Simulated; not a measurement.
Here is a crystal structure:

```yaml
crystal:
  lattice:
    - [4.59250, 0.00000, 0.00000]
    - [-2.29625, 3.97723, 0.00000]
    - [0.00000, 0.00000, 7.53050]
  atoms:
    - { symbol: Ag, position: [0.33333, 0.66667, 0.00000] }
    - { symbol: Ag, position: [0.66667, 0.33333, 0.50000] }
    - { symbol: I, position: [0.33333, 0.66667, 0.37500] }
    - { symbol: I, position: [0.66667, 0.33333, 0.87500] }
```

Before looking at a picture, describe the arrangement of atoms.

It has the composition AgI. Symmetry: P6_3mc (No. 186), primitive hexagonal lattice. The prototype is wurtzite. It has 4 atoms to the cell (2 Ag, 2 I). Around each Ag lie four I in a tetrahedral arrangement at 2.81 to 2.82 Å. Each I atom has four Ag in a tetrahedral arrangement at 2.81 to 2.82 Å around it. The bonds build a three-dimensional framework.

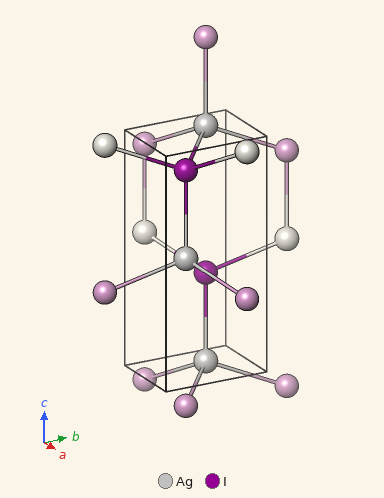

Crystal structure, ball-and-stick style, seen slightly off an axis. The box is the conventional unit cell; atoms on or close to its faces, edges and corners are drawn wherever they repeat. The first bonded neighbours in the surrounding cells are also shown, in fainter colours. Colours: silver light grey, iodine pink.

Where the cell comes from: a structure as deposited in the Crystallography Open Database, scaled to 100.8 % of the listed volume. No relaxation was applied. It was the input of a calculation with the program.

Time and hardware: the run behind this (4 atoms in its input) took 1.9 min on 2 threads (processor not recorded). The program was a development build.
